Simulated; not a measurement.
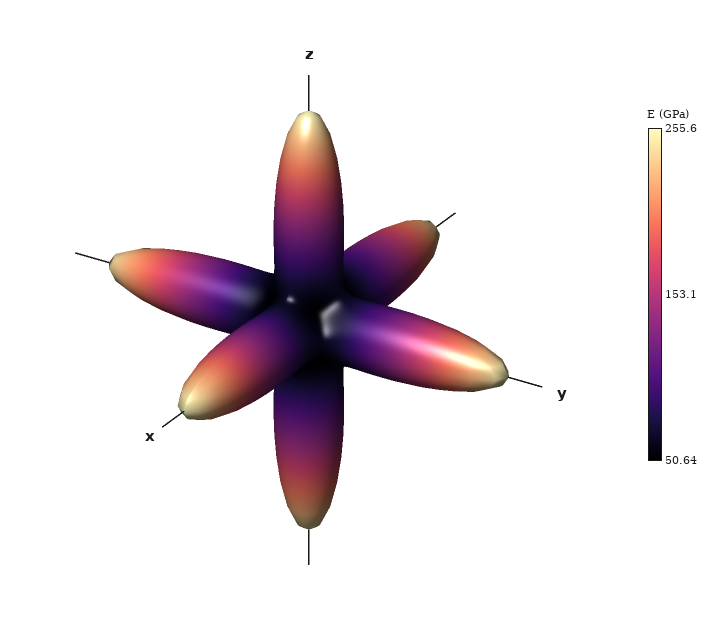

The plot gives the computed Young's modulus as a surface whose radius and colour give its value in each direction for ScF₃, space group Pm-3m (No. 221).

The given structure:
```yaml
crystal:
  lattice:
    - [4.01245, 0.00000, 0.00000]
    - [0.00000, 4.01245, 0.00000]
    - [0.00000, 0.00000, 4.01245]
  atoms:
    - { symbol: Sc, position: [0.00000, 0.00000, 0.00000] }
    - { symbol: F, position: [0.00000, 0.00000, 0.50000] }
    - { symbol: F, position: [0.00000, 0.50000, 0.00000] }
    - { symbol: F, position: [0.50000, 0.00000, 0.00000] }
```

How it was computed, with an electronic-structure code: plane-wave DFT, no spin polarisation; elastic constants in Voigt order on the axes of the given cell. Level: PBEsol.

k mesh 5×5×5; occupations fixed; potentials built-in PAW; wave cutoff 420 eV; density cutoff 1680 eV; program settings xc grid level 2, xc grid task forces.

Q: Between which limits does E lie over all directions?

A: Over all directions E runs from 51 to 256 GPa, a ratio of 5.0, a strong anisotropy.

Q: What is E along the Cartesian axes and along their diagonal?

A: E is 256 GPa along x, y and z alike, and 51 GPa along the body diagonal x + y + z.

Time and hardware: the PBEsol elastic-constant run behind this (4 atoms in its input) needed 16 s of wall time on 2 threads of Intel Xeon at 2.5 GHz (Skylake/Cascade Lake), with a peak memory of 0.37 GiB. The host was shared, so the time is rough. The program was a development build.
